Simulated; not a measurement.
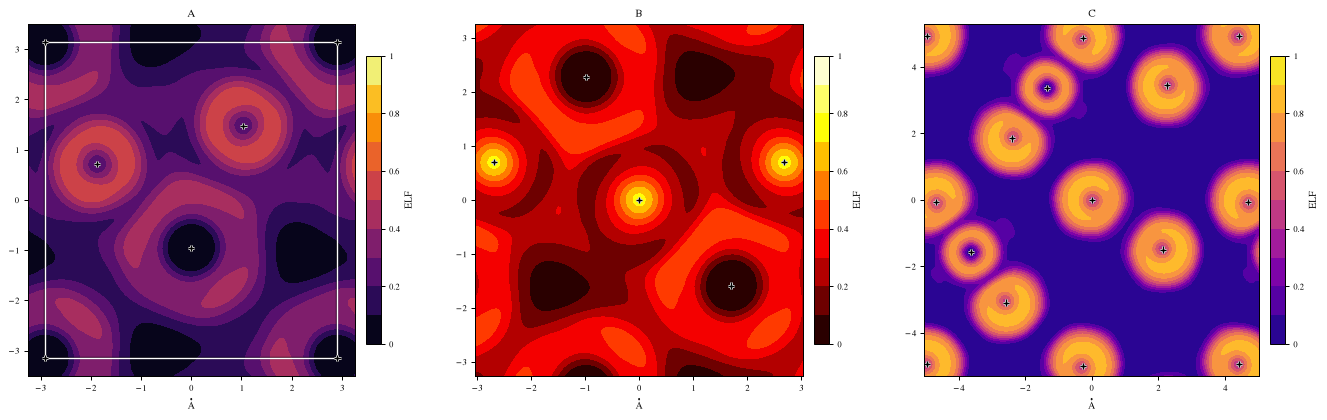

The electron localisation function of 3 systems, each on a plane through atoms (crosses mark nuclei in the plane).

Method: DFT, PBE, plane-wave PAW, default files, scalar-relativistic.

System 1: GePd, the (010) plane of the conventional cell. Space group Pnma; computed pressure about 4 GPa in this cell.

```
Ge Pd
1.0
     5.82029    0.00000    0.00000
     0.00000    3.50405    0.00000
     0.00000    0.00000    6.30045
Ge Pd
4 4
Direct
  0.81572 0.75000 0.57561
  0.18428 0.25000 0.42439
  0.68428 0.25000 0.07561
  0.31572 0.75000 0.92439
  0.99427 0.75000 0.18953
  0.00573 0.25000 0.81047
  0.50573 0.25000 0.68953
  0.49427 0.75000 0.31047
```

System 2: NiGe, the (010) plane of the conventional cell. Space group Pnma; computed pressure about 4 GPa in this cell; the program warned that a starting moment wasn't kept; spin-polarised, but the moments vanished.

System 3: WF6, the (011) plane of the conventional cell. Space group Pnma; a cell that goes back to a database of computed crystals (as listed there, or changed since), not necessarily the ambient phase; computed pressure about 2 GPa in this cell.

```
CELL_PARAMETERS angstrom
9.38513 0.00000 0.00000
0.00000 8.53872 0.00000
0.00000 0.00000 4.96241
ATOMIC_POSITIONS crystal
W 0.37213 0.75000 0.58301
W 0.12787 0.25000 0.08301
W 0.62787 0.25000 0.41699
W 0.87213 0.75000 0.91699
F 0.74086 0.40338 0.57076
F 0.75914 0.59662 0.07076
F 0.25914 0.90338 0.42924
F 0.24086 0.09662 0.92924
F 0.98776 0.75000 0.21923
F 0.51224 0.25000 0.71923
F 0.01224 0.25000 0.78077
F 0.48776 0.75000 0.28077
F 0.75623 0.75000 0.61440
F 0.74377 0.25000 0.11440
F 0.24377 0.25000 0.38560
F 0.25623 0.75000 0.88560
F 0.98556 0.90273 0.76132
F 0.51444 0.09727 0.26132
F 0.01444 0.40273 0.23868
F 0.48556 0.59727 0.73868
F 0.01444 0.09727 0.23868
F 0.48556 0.90273 0.73868
F 0.98556 0.59727 0.76132
F 0.51444 0.40273 0.26132
F 0.75914 0.90338 0.07076
F 0.74086 0.09662 0.57076
F 0.24086 0.40338 0.92924
F 0.25914 0.59662 0.42924
```

Which map belongs to which system?

Panel A is system 1, GePd: the plane holds Ge and Pd. Ge–Pd (2.51 Å): the ELF is about 0.35 at the midpoint; no localised pair shows between them. Panel B is system 2, NiGe: the plane holds Ni and Ge. Ni–Ge (2.33 Å): the ELF is about 0.40 at the midpoint. Panel C is system 3, WF6: the plane holds W and F. W–F (1.85 Å): the ELF peaks at about 0.75 in the valence shell of F, 0.5 Å from its nucleus, and drops to about 0.25 between the two atoms; no shared electron pair shows on this line.

Time and hardware: 3 timed runs behind this (inputs of 8 to 28 atoms) took 39 s to 3.9 min of wall time each, on 1 to 4 threads of Intel Xeon Platinum 8259CL (Skylake/Cascade Lake) or Intel Xeon Platinum 8488C (Sapphire Rapids). Launch command of the longest: `dft run input.yaml --threads 1 --pin off --max-ram 3072MiB --backend cpu --events-out ev --progress --plain --runs-dir out`. The hosts were shared, and the program was a development build.
